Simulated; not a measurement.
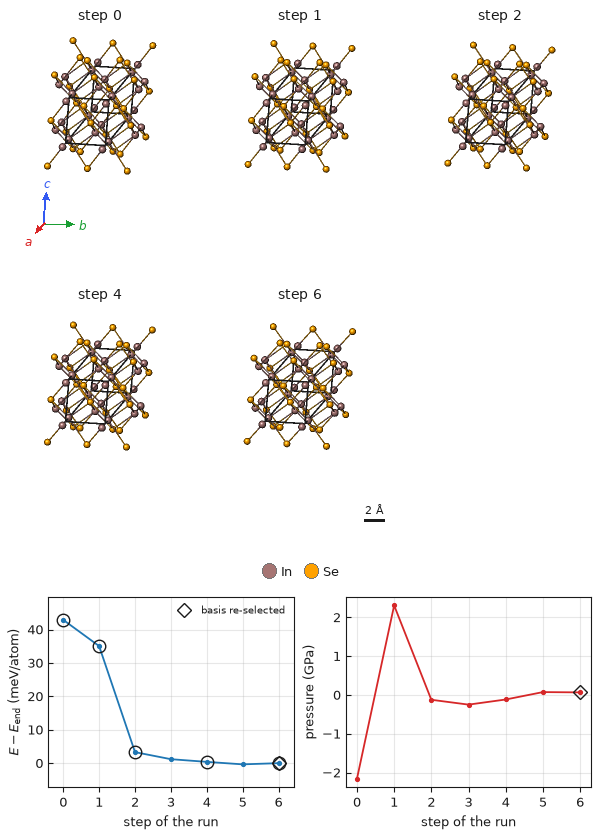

Frames of a relaxation of crystalline InSe (set up in C2/m) (coarse preliminary run), marked on the history of the run. A ball-and-stick model of the conventional cell (2 times the calculation's cell), seen slightly off an axis. Lengths and directions refer to the drawn axes.

All numbers below come from an electronic-structure code, DFT PBEsol+D3(BJ), scalar-relativistic, plane waves, PAW. Settings: plane-wave cutoff 420 eV; k-point mesh 6 × 6 × 6; occupations gaussian; smearing width 0.1 eV; no spin polarisation; cell and atoms relaxed; force threshold 0.05 eV/Å; at most 80 steps.

Question: What happens along the run?

Answer: The energy falls by 42.9 meV per atom in 5 accepted moves (6 points after the start). Largest force component: 0.7 eV/Å at the start, 0.032 eV/Å at the end. Pressure: −2.16 GPa at the start and 0.07 GPa at the end. At 1 point the geometry stayed and the basis and grid were re-selected for the new cell (energy shift of 0.4 meV per atom at most each time). The largest moves relative to the cell, 0.14 Å, are those of Se atoms. By element the largest moves are Se 0.14 Å, In 0.05 Å. The drawn cell changes as follows: a 11.736 → 11.848 Å (+1.0 %), b 4.110 → 4.090 Å (−0.5 %), c 4.610 → 4.212 Å (−8.6 %), β 110.3° → 111.2°; the volume changes by −8.8 %. Near-neighbour distances that change, for instance: In–Se 3.510 → 3.209 Å, In–Se 2.580 → 2.653 Å, In–Se 2.779 → 2.718 Å, In–In 2.739 → 2.762 Å. Among the angles between lasting bonds that change: In–In–Se 141.6° → 148.3°, In–In–Se 113.4° → 109.4°, Se–In–Se 95.4° → 97.6°. The space group stays C2/m (No. 12). From step 0 to 1: Se atoms move most (0.19 Å), volume −8.4 %, energy −7.9 meV per atom. From step 1 to 2: Se atoms move most (0.12 Å), volume +1.1 %, energy −31.7 meV per atom. From step 2 to 4: In atoms move most (0.02 Å), volume −0.2 %, energy −2.9 meV per atom. From step 4 to 6: In atoms move most (0.06 Å), volume −1.3 %, energy −0.4 meV per atom.

```csv
step,"E − E(0), meV/atom","largest force component, eV/Å","pressure, GPa","volume, Å³/atom",note
0,0.00,0.7010,-2.16,26.068,
1,-7.85,0.6876,2.31,23.871,
2,-39.59,0.1516,-0.12,24.143,
3,-41.70,0.0311,-0.25,24.235,
4,-42.50,0.0371,-0.12,24.093,
5,-43.24,0.0317,0.07,23.781,
6,-42.89,0.0317,0.07,23.781,"same geometry, new basis"
```

Cost: a run of the PBEsol+D3(BJ) cell relaxation behind this (4 atoms in its input) took 2.1 min on one thread of AMD EPYC 7R43 (Zen 3), with a peak memory of 0.57 GiB. Command: `dft run input.yaml --threads 1 --pin off --max-ram 2560MiB --backend cpu --events-out ev --progress --plain --runs-dir out`. The host was shared, and the program was a development build.
